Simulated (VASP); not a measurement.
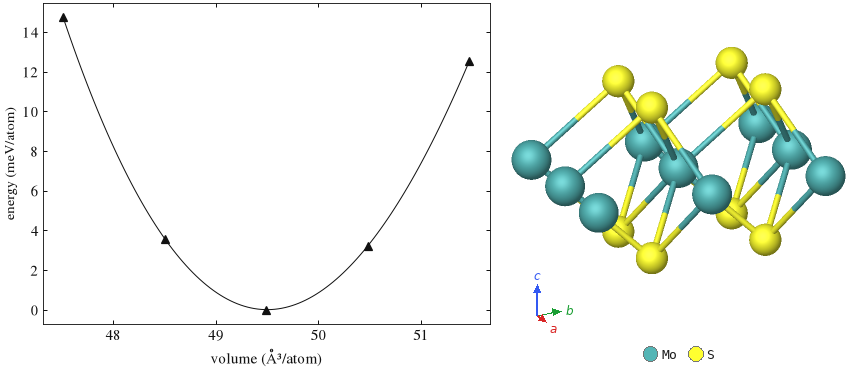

The picture above shows the energy against volume for MoS₂, space group P-6m2 (No. 187). The slab (repeated in the plane, vacuum cut away) is drawn beside the plot.

Structure:
```cif
data_structure
_symmetry_space_group_name_H-M 'P 1'
_symmetry_Int_Tables_number 1
_cell_length_a 3.1409
_cell_length_b 3.1409
_cell_length_c 17.3788
_cell_angle_alpha 90.000
_cell_angle_beta 90.000
_cell_angle_gamma 120.000
_cell_volume 148.48
loop_
_atom_site_label
_atom_site_type_symbol
_atom_site_fract_x
_atom_site_fract_y
_atom_site_fract_z
_atom_site_occupancy
Mo1 Mo 0.00000 0.00000 0.00000 1
S1 S 0.33333 0.66667 0.91034 1
S2 S 0.33333 0.66667 0.08966 1
```

Method: plane-wave DFT, no spin polarisation; energies at scaled volumes of the given cell, shape and fractions fixed, counted from the fit's minimum, third-order Birch-Murnaghan fit (VASP 6.6.1). Level: PBEsol.

k mesh 8×8×2; occupations Gaussian; smearing width 0.02 eV; potentials VASP PAW PBE potentials, recommended; wave cutoff 520 eV.

From this curve and the settings, what does the calculation give for the pressure at the same points?

The pressure falls from 2.44 GPa at volume 47.51 Å³/atom to −1.99 GPa at 51.47 Å³/atom, and changes sign near 49.48 Å³/atom.

```json
{"volume (Å³/atom)": "47.51", "pressure (GPa)": "2.44"}
{"volume (Å³/atom)": "48.50", "pressure (GPa)": "1.14"}
{"volume (Å³/atom)": "49.49", "pressure (GPa)": "-0.02"}
{"volume (Å³/atom)": "50.48", "pressure (GPa)": "-1.06"}
{"volume (Å³/atom)": "51.47", "pressure (GPa)": "-1.99"}
```

Keep in mind: the atomic fractions, and in a volume scan the shape, are frozen while scaling, which makes layered, chain and framework solids too stiff.

Cost: 6 timed runs behind this (PBEsol equation of state; inputs of 3 atoms) needed 54 s to 5.3 min of wall time each (median 64 s), on one MPI rank of Intel Xeon Platinum 8259CL (Skylake/Cascade Lake). Launch command: `mpirun -np 1 vasp_std > vasp.out`. The hosts were shared with other jobs, which can slow a run.
